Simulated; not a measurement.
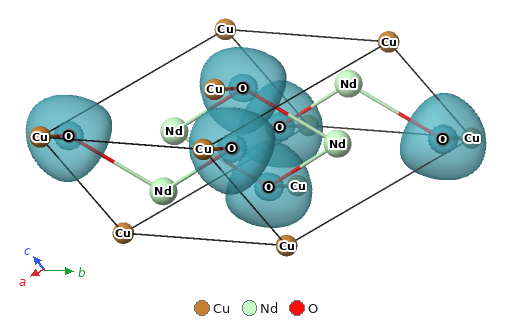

*NdCuO₂. Isosurface of the ELF at 0.65 (cyan), seen slightly off an axis. Core shells and regions of very low density are left out. Sticks mark near contacts.*

Space group R-3m; computed pressure about 3 GPa in this cell; the SCF solution may not be the lowest one; Hubbard U of 4 eV on Cu d and 5.1 eV on Nd f only; spin-polarised.

All numbers below come from DFT, PBE+U, PAW, plane waves, scalar-relativistic.

In a PAW calculation such maps are meaningful between the atoms, not at the nuclei.

**Describe the localisation domains.**

At this value the surface marks out four regions wrapped around O (the valence shell of each), counted in one cell of 8 atoms. Regions shared between cells count once. Profiles from the grid: Cu–O (1.85 Å): the ELF peaks at about 0.80 in the valence shell of O, 0.6 Å from its nucleus, and is about 0.25 at the midpoint; no localised pair shows between them. Nd–O (2.37 Å): the ELF is about 0.20 at the midpoint (no shared electron pair shows on this line).

**How are the moments arranged in this solution?**

Parallel moments (a ferromagnetic arrangement) in this solution; site moments Nd: +2.9 μB (×2) in one cell of 8 atoms.

The run behind this (8 atoms in its input) needed 8.2 min of wall time on 2 threads of Arm Neoverse V1, with a peak memory of 1.6 GiB. The command was `dft run input.yaml --threads 2 --pin off --max-ram 5120MiB --backend cpu --events-out ev --progress --plain --runs-dir out`. The host was shared, so the time is rough. The program was a development build.
